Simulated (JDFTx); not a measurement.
## AgI: band-structure run

- system: AgI (Fm-3m, 2 atoms in the cell)
- method: Kohn-Sham DFT of a periodic cell, PBEsol, PseudoDojo-SR-PBEsol-0.4.1-standard, no spin polarisation (JDFTx 1.7.0 (patched build))

The structure derives from a Materials Project entry.

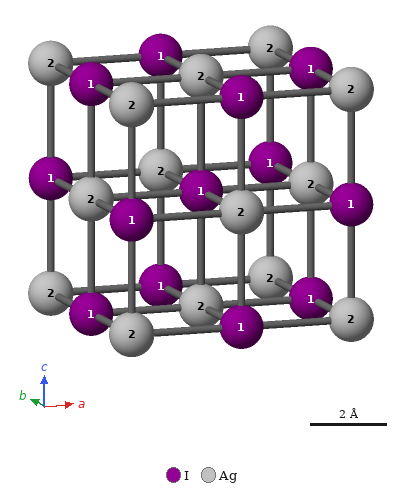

Figure 1. The structure (ball-and-stick view of the cell 4 times as large as that of the calculation, set on its symmetry axes, seen slightly off an axis; atoms are numbered from 1 in the order of the input). An atom can appear more than once, as a periodic image.

## Input file
```
lattice \
    0.0000000000     3.0845000000     3.0845000000 \
    3.0845000000     0.0000000000     3.0845000000 \
    3.0845000000     3.0845000000     0.0000000000
latt-scale 1.889726124626 1.889726124626 1.889726124626
coords-type Lattice
ion I      0.5000000000     0.5000000000     0.5000000000 1
ion Ag     0.0000000000     0.0000000000     0.0000000000 1

ion-species pseudo/I.upf
ion-species pseudo/Ag.upf
elec-cutoff 41 328
elec-ex-corr gga-PBEsol
elec-smearing Fermi 0.0018374661
elec-n-bands 19
electronic-minimize nIterations 30 energyDiffThreshold 1e-06
davidson-band-ratio 1.3
forces-output-coords Cartesian
include path.kpoints
symmetries none
fix-electron-density run.$VAR

dump-name bands.$VAR
dump End Ecomponents EigStats BandEigs Kpoints Forces
```

## File path.kpoints
```
kpoint +0.0000000000 +0.0000000000 +0.0000000000 0.020000000000
kpoint +0.0714285714 +0.0000000000 +0.0714285714 0.020000000000
kpoint +0.1428571429 +0.0000000000 +0.1428571429 0.020000000000
kpoint +0.2142857143 +0.0000000000 +0.2142857143 0.020000000000
kpoint +0.2857142857 +0.0000000000 +0.2857142857 0.020000000000
kpoint +0.3571428571 +0.0000000000 +0.3571428571 0.020000000000
kpoint +0.4285714286 +0.0000000000 +0.4285714286 0.020000000000
kpoint +0.5000000000 +0.0000000000 +0.5000000000 0.020000000000
kpoint +0.5000000000 +0.0833333333 +0.5833333333 0.020000000000
kpoint +0.5000000000 +0.1666666667 +0.6666666667 0.020000000000
kpoint +0.5000000000 +0.2500000000 +0.7500000000 0.020000000000
kpoint +0.4375000000 +0.3125000000 +0.7500000000 0.020000000000
kpoint +0.3750000000 +0.3750000000 +0.7500000000 0.020000000000
kpoint +0.3281250000 +0.3281250000 +0.6562500000 0.020000000000
kpoint +0.2812500000 +0.2812500000 +0.5625000000 0.020000000000
kpoint +0.2343750000 +0.2343750000 +0.4687500000 0.020000000000
kpoint +0.1875000000 +0.1875000000 +0.3750000000 0.020000000000
kpoint +0.1406250000 +0.1406250000 +0.2812500000 0.020000000000
kpoint +0.0937500000 +0.0937500000 +0.1875000000 0.020000000000
kpoint +0.0468750000 +0.0468750000 +0.0937500000 0.020000000000
kpoint +0.0000000000 +0.0000000000 +0.0000000000 0.020000000000
kpoint +0.0833333333 +0.0833333333 +0.0833333333 0.020000000000
kpoint +0.1666666667 +0.1666666667 +0.1666666667 0.020000000000
kpoint +0.2500000000 +0.2500000000 +0.2500000000 0.020000000000
kpoint +0.3333333333 +0.3333333333 +0.3333333333 0.020000000000
kpoint +0.4166666667 +0.4166666667 +0.4166666667 0.020000000000
kpoint +0.5000000000 +0.5000000000 +0.5000000000 0.020000000000
kpoint +0.5250000000 +0.4500000000 +0.5250000000 0.020000000000
kpoint +0.5500000000 +0.4000000000 +0.5500000000 0.020000000000
kpoint +0.5750000000 +0.3500000000 +0.5750000000 0.020000000000
kpoint +0.6000000000 +0.3000000000 +0.6000000000 0.020000000000
kpoint +0.6250000000 +0.2500000000 +0.6250000000 0.020000000000
kpoint +0.5625000000 +0.2500000000 +0.6875000000 0.020000000000
kpoint +0.5000000000 +0.2500000000 +0.7500000000 0.020000000000
kpoint +0.5000000000 +0.2916666667 +0.7083333333 0.020000000000
kpoint +0.5000000000 +0.3333333333 +0.6666666667 0.020000000000
kpoint +0.5000000000 +0.3750000000 +0.6250000000 0.020000000000
kpoint +0.5000000000 +0.4166666667 +0.5833333333 0.020000000000
kpoint +0.5000000000 +0.4583333333 +0.5416666667 0.020000000000
kpoint +0.5000000000 +0.5000000000 +0.5000000000 0.020000000000
kpoint +0.4791666667 +0.4791666667 +0.5416666667 0.020000000000
kpoint +0.4583333333 +0.4583333333 +0.5833333333 0.020000000000
kpoint +0.4375000000 +0.4375000000 +0.6250000000 0.020000000000
kpoint +0.4166666667 +0.4166666667 +0.6666666667 0.020000000000
kpoint +0.3958333333 +0.3958333333 +0.7083333333 0.020000000000
kpoint +0.3750000000 +0.3750000000 +0.7500000000 0.020000000000
kpoint +0.6250000000 +0.2500000000 +0.6250000000 0.020000000000
kpoint +0.5833333333 +0.1666666667 +0.5833333333 0.020000000000
kpoint +0.5416666667 +0.0833333333 +0.5416666667 0.020000000000
kpoint +0.5000000000 +0.0000000000 +0.5000000000 0.020000000000
```

Launched with:
```bash
jdftx -c 1 -i bands.in -o bands.out
```

## Log
```
*************** JDFTx 1.7.0 (patched build) ***************

Input parsed successfully to the following command list (including defaults):
[... the input with its defaults ...]

---------- Initializing the Grid ----------
R =
[            0      5.82886      5.82886  ]
[      5.82886            0      5.82886  ]
[      5.82886      5.82886            0  ]
unit cell volume = 396.078
G =
[  -0.538972   0.538972   0.538972  ]
[   0.538972  -0.538972   0.538972  ]
[   0.538972   0.538972  -0.538972  ]
Minimum fftbox size, Smin = [  68  68  68  ]
Chosen fftbox size, S = [  70  70  70  ]

---------- Initializing tighter grid for wavefunction operations ----------
R =
[            0      5.82886      5.82886  ]
[      5.82886            0      5.82886  ]
[      5.82886      5.82886            0  ]
unit cell volume = 396.078
G =
[  -0.538972   0.538972   0.538972  ]
[   0.538972  -0.538972   0.538972  ]
[   0.538972   0.538972  -0.538972  ]
Minimum fftbox size, Smin = [  48  48  48  ]
Chosen fftbox size, S = [  48  48  48  ]

---------- Exchange Correlation functional ----------
Initalized PBEsol GGA exchange.
Initalized PBEsol GGA correlation.

---------- Setting up pseudopotentials ----------
Width of ionic core gaussian charges (only for fluid interactions / plotting) set to 0

Reading pseudopotential file 'pseudo/I.upf':
  'I' pseudopotential, 'PBESOL' functional
  Generated using ONCVPSP code by D. R. Hamann
  7 valence electrons, 2 orbitals, 6 projectors, 1001 radial grid points, with lMax = 2
    5S    l: 0   occupation:  2.0   eigenvalue: -0.641221
    5P    l: 1   occupation:  5.0   eigenvalue: -0.260836
  Core radius for overlap checks: 2.24 bohrs.

Reading pseudopotential file 'pseudo/Ag.upf':
  'Ag' pseudopotential, 'PBESOL' functional
  Generated using ONCVPSP code by D. R. Hamann
  19 valence electrons, 4 orbitals, 6 projectors, 1001 radial grid points, with lMax = 2
    4S    l: 0   occupation:  2.0   eigenvalue: -3.490036
    4P    l: 1   occupation:  6.0   eigenvalue: -2.150336
    4D    l: 2   occupation: 10.0   eigenvalue: -0.273895
    5S    l: 0   occupation:  1.0   eigenvalue: -0.162475
  Core radius for overlap checks: 1.53 bohrs.

Initialized 2 species with 2 total atoms.

Folded 50 k-points by 1x1x1 to 50 k-points.

---------- Setting up k-points, bands, fillings ----------
No reducable k-points.
Computing the number of bands and number of electrons
Calculating initial fillings.
nElectrons:  26.000000   nBands: 19   nStates: 50

----- Setting up reduced wavefunction bases (one per k-point) -----
average nbasis = 4969.960 , ideal nbasis = 4966.503

---------- Setting up ewald sum ----------
Optimum gaussian width for ewald sums = 2.647367 bohr.
Real space sum over 1331 unit cells with max indices [  5  5  5  ]
Reciprocal space sum over 2197 terms with max indices [  6  6  6  ]

---------- Allocating electronic variables ----------
Reading n from file 'run.n' ... done
Initializing wave functions:  linear combination of atomic orbitals
Note: number of bands (19) exceeds available atomic orbitals (14)

----------- Band structure minimization -------------
Minimization will be done independently for each quantum number.

---- Minimization of quantum number:     0  [ +0.0000000 +0.0000000 +0.0000000 ]  0.040000000 ----
BandDavidson: Iter:   0  Eband: -0.123669003652242
BandDavidson: Iter:   1  Eband: -0.145981044049647  dEband: -2.231204e-02
BandDavidson: Iter:   2  Eband: -0.148575522116911  dEband: -2.594478e-03
BandDavidson: Iter:   3  Eband: -0.149190968496037  dEband: -6.154464e-04
[... 607 lines of inner loops ...]
BandDavidson: Iter:   8  Eband: -0.147937078144376  dEband: -1.591062e-06
BandDavidson: Iter:   9  Eband: -0.147937913500948  dEband: -8.353566e-07
BandDavidson: Converged (dEband<1.000000e-06)
	FillingsUpdate:  mu: +0.281175516  nElectrons: 26.000000
WARNING: these k-points are no uniform mesh, so that mu and the fillings of partly filled bands are only those of these points: take mu from the calculation that made the density or potential.

Dumping 'bands.eigStats' ...
	eMin: -3.054432 at state 21 ( [ +0.083333 +0.083333 +0.083333 ] spin 0 )
	HOMO: +0.268701 at state 39 ( [ +0.500000 +0.500000 +0.500000 ] spin 0 )
	mu  : +0.281176
	LUMO: +0.291846 at state 7 ( [ +0.500000 +0.000000 +0.500000 ] spin 0 )
	eMax: +0.752658 at state 49 ( [ +0.500000 +0.000000 +0.500000 ] spin 0 )
	HOMO-LUMO gap: +0.023146
	Optical gap  : +0.078062 at state 20 ( [ +0.000000 +0.000000 +0.000000 ] spin 0 )
Done!
```

## Summary

- outcome: converged
- space group (tolerance 0.01 Å): Fm-3m (225)
- electrons treated: 26
- gap on the band path: 0.63 eV
- hardware: 1 thread of AMD EPYC 7571, 128 GiB of memory available, shared host
- wall time: 83 s
- peak memory: 0.16 GiB
